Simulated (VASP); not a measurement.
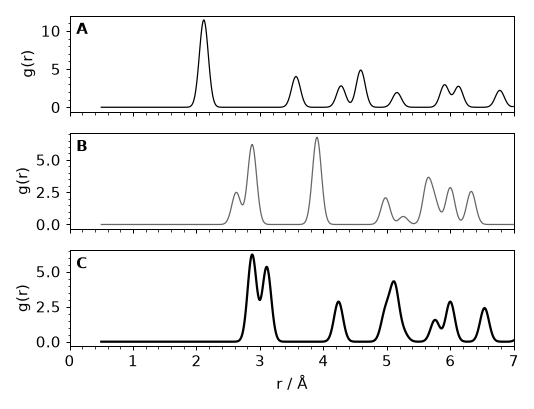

Calculated partial radial distribution functions of TiH, each distance broadened by a Gaussian of σ = 0.07 Å. Basis of the simulation: a cell listed in the Materials Project, as set up for an electronic-structure calculation.

```
Ti H
1.0
     2.87758    0.00000    0.00000
    -1.43879    2.49206    0.00000
     0.00000    0.00000    5.26329
Ti H
2 2
Direct
  0.00000 0.00000 0.50000
  0.00000 0.00000 0.00000
  0.33333 0.66667 0.25000
  0.66667 0.33333 0.75000
```

Q: Which pair of elements belongs to which panel?

A: panel A is Ti–H (first distance 2.12 Å); panel B is Ti–Ti (first distance 2.63 Å); panel C is H–H (first distance 2.88 Å).

Q: Tabulate the first and second shells, merging distances less than 0.12 Å apart and averaging over sites.

A:
```tsv
pair	first shell (Å)	neighbours in it	second shell (Å)	neighbours in the second
Ti–H	2.12	6 H per Ti	3.57	6
Ti–Ti	2.63	2 Ti per Ti	2.88	6
H–H	2.88	6 H per H	3.11	6
```

The PBE single point behind this (4 atoms in its input) took 34 s (wall time) on one MPI rank of Intel Xeon Platinum 8259CL (Skylake/Cascade Lake). Launch command: `mpirun -np 1 vasp_std > vasp.out`. The host was shared, so the time is rough.
